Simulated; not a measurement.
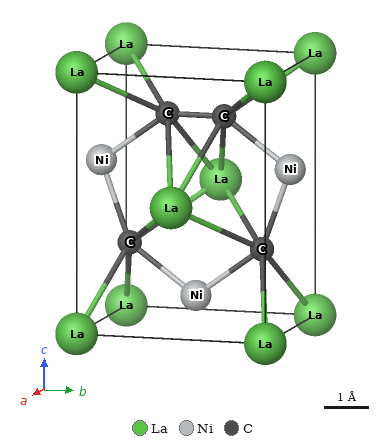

A ball-and-stick rendering, viewed slightly off an axis. One conventional unit cell is framed, with atoms on its boundary repeated.

Counted as bonded: C–C up to 1.76 Å, C–La up to 3.53 Å, C–Ni up to 2.48 Å (cut-off distances).

**Read off the composition.**

LaNiC₂. The cell holds 2 La, 2 Ni, 4 C, counting shared atoms by their share.

**What lattice type does the structure have?**

Base-centred orthorhombic.

**Which space group does it belong to?**

Amm2 (No. 38), with La on 2a, Ni on 2b and C on 4e.

**Does the bonding give isolated units, chains, sheets or a framework?**

The bonds build a three-dimensional framework.

Starting structure: a structure listed in the Materials Project. Earlier steps of the study, as a rule a relaxation of our own, may have changed the cell and positions, so they can lie some per cent off the listed ones. It was the input of a calculation with the program.

The run behind this (4 atoms in its input) took 22 s on 2 threads of Arm Neoverse V2, with a peak memory of 0.5 GiB. The host was shared with other jobs. The program was a development build.
